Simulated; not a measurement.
System: TiO2, space group R-3m, 3 atoms in the primitive cell. The cell is scaled at fixed shape and fractional positions. At 18.07 Å³/atom, a = 2.995 Å, c = 20.945 Å (hexagonal axes). Level of theory: PBEsol, all-electron LAPW, no spin polarisation, no spin-orbit coupling, 10×10×10 k mesh, Fermi-Dirac smearing of 0.05 eV.

At 18.07 Å³/atom the direct gaps are 2.85 eV (Z), 3.56 eV (F), 3.57 eV (L) and 2.85 eV (Γ).

> How does each gap move from 16.99 Å³/atom to 19.16 Å³/atom?

Z falls by 0.33 eV, F falls by 0.50 eV, L falls by 0.50 eV and Γ falls by 0.33 eV. Straight lines against ln V have slopes of −2.7 eV at Z, −4.2 eV at F, −4.2 eV at L and −2.7 eV at Γ.

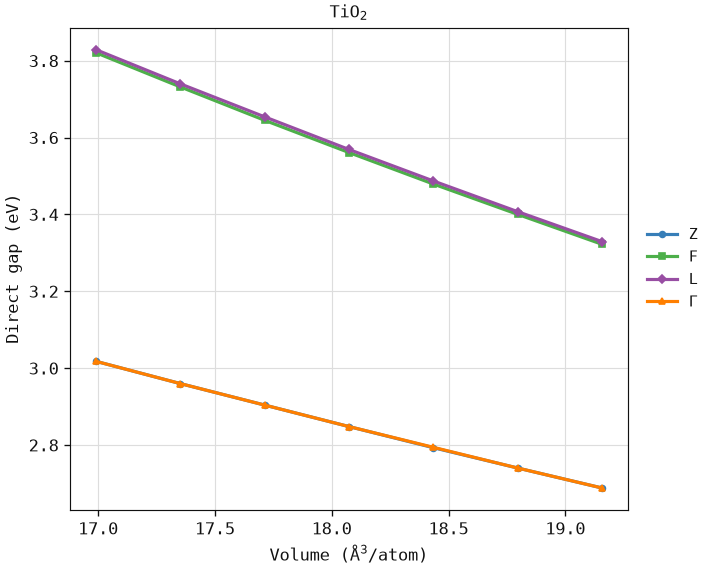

Direct gap at each named k point. In reduced coordinates of the cell that was run, Z is (0.5, 0.5, 0.5), F is (0.5, 0.5, 0) and L is (0.5, 0, 0).

| volume | Z (eV) | F (eV) | L (eV) | Γ (eV) | pressure (GPa) |
| --- | --- | --- | --- | --- | --- |
| 16.99 Å³/atom | 3.02 | 3.82 | 3.83 | 3.02 | 4.0 |
| 17.35 Å³/atom | 2.96 | 3.73 | 3.74 | 2.96 | 1.0 |
| 17.71 Å³/atom | 2.90 | 3.65 | 3.65 | 2.90 | −1.8 |
| 18.07 Å³/atom | 2.85 | 3.56 | 3.57 | 2.85 | −4.3 |
| 18.44 Å³/atom | 2.79 | 3.48 | 3.49 | 2.79 | −6.5 |
| 18.80 Å³/atom | 2.74 | 3.40 | 3.41 | 2.74 | −8.5 |
| 19.16 Å³/atom | 2.69 | 3.32 | 3.33 | 2.69 | −10.3 |

The smallest gap over all k points computed is 2.86, 2.80, 2.73, 2.67, 2.61, 2.55 and 2.49 eV in turn; it lies up to 0.20 eV under the lowest value plotted. LDA, GGA and most meta-GGA functionals understate gaps. The usual form of TiO2 is rutile or anatase.

Wall time of the runs with 3 atoms in the input: PBEsol single point (6 runs), 60 to 67 s each; PBEsol band structure, 96 s. They ran on 2 threads of Intel Xeon at 2.5 GHz (Skylake/Cascade Lake). Launch command: `dft run input.yaml --threads 2 --pin off --max-ram 6144MiB --backend cpu --events-out ev --progress --plain --runs-dir out`. The times give a sense of scale, and aren't a controlled comparison. The hosts were shared with other jobs. The program was a development build.
